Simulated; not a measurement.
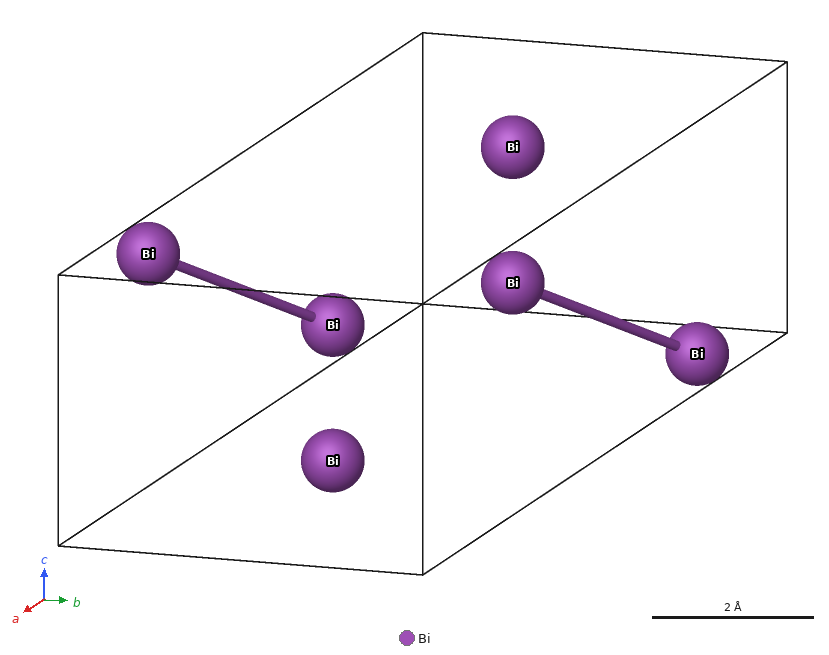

The figure gives a ball-and-stick picture of the atoms, viewed along [111]. The wireframe shows the conventional unit cell.

Cell constants: a = 7.03 Å, b = 6.32 Å, c = 3.39 Å, α = 90.00°, β = 112.04°, γ = 90.00°.

Pairs joined by sticks: Bi–Bi up to 3.61 Å (cut-off distances).

How many atoms count towards one cell?

4 (bismuth), counting shared atoms by their share.

What kind of lattice is this?

Base-centred monoclinic.

What kind of network do the bonds form?

The bonds build a three-dimensional framework.

The structure comes from a structure listed in the Materials Project. The cell was then strained or its atoms displaced on purpose. It was run through an electronic-structure code as a DFT input.

Run time: the run behind this (2 atoms in its input) took 54 s (wall time) on one thread (processor not recorded). The program was a development build.
